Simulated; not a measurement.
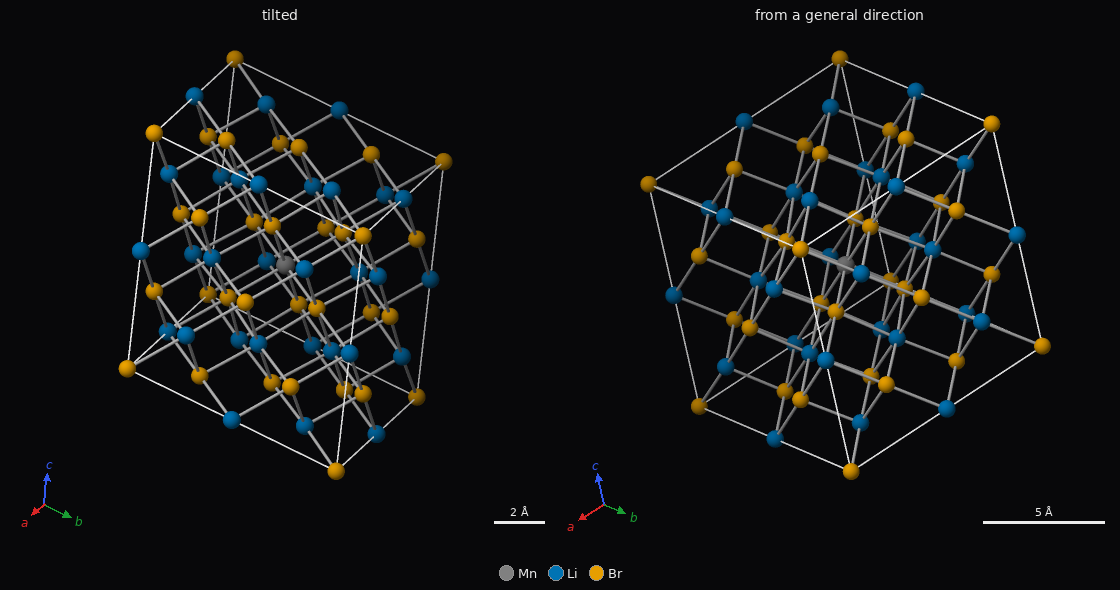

The structure above is drawn in ball-and-stick style and viewed slightly off an axis and from a general direction. The frame is the supercell; atoms at its boundary are shown with their periodic copies. The host is LiBr, in a cell of 32 sites, and the cell carries a charge of +1.

What kind of defect was put in?

Answer. Manganese on a lithium site (a substitutional impurity). It is bonded to six Br in an octahedral arrangement at about 2.7 Å.

The numbers come from DFT PBE, scalar-relativistic, plane waves, PAW, using a 420 eV plane-wave basis, Brillouin-zone sampling on a 2×2×2 mesh, Gaussian smearing of 0.01 eV, collinear spins.

Is the defect spin-polarised?

Answer. Yes, a net moment of 5.0 μB per cell in this solution.

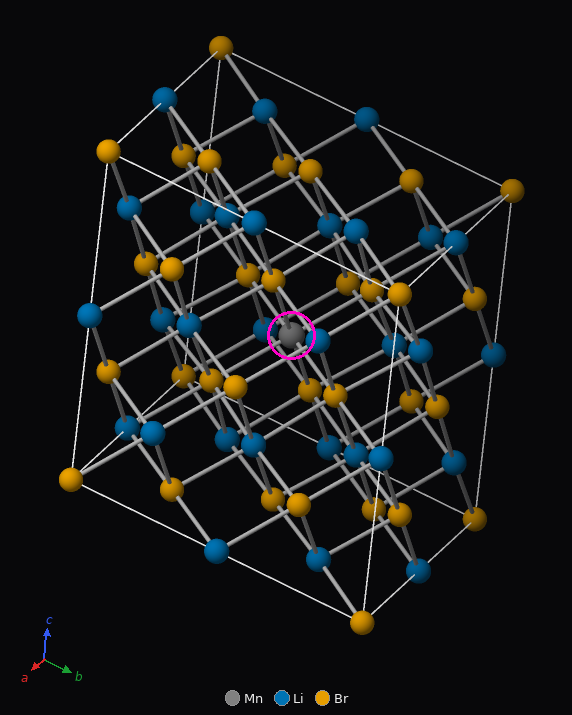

The same cell with a ring at the defect's site.

The atoms were relaxed in the host's cell with the program, DFT PBE, scalar-relativistic, plane waves, PAW.

Run time: the PBE relaxation behind this (32 atoms in its input) took 34 s on 4 threads of Arm Neoverse V1, with a peak memory of 1.9 GiB. Command: `dft run input.yaml --threads 4 --pin off --max-ram 6144MiB --backend cpu --events-out ev --progress --plain --runs-dir out`. The machine was shared, and the program was a development build.
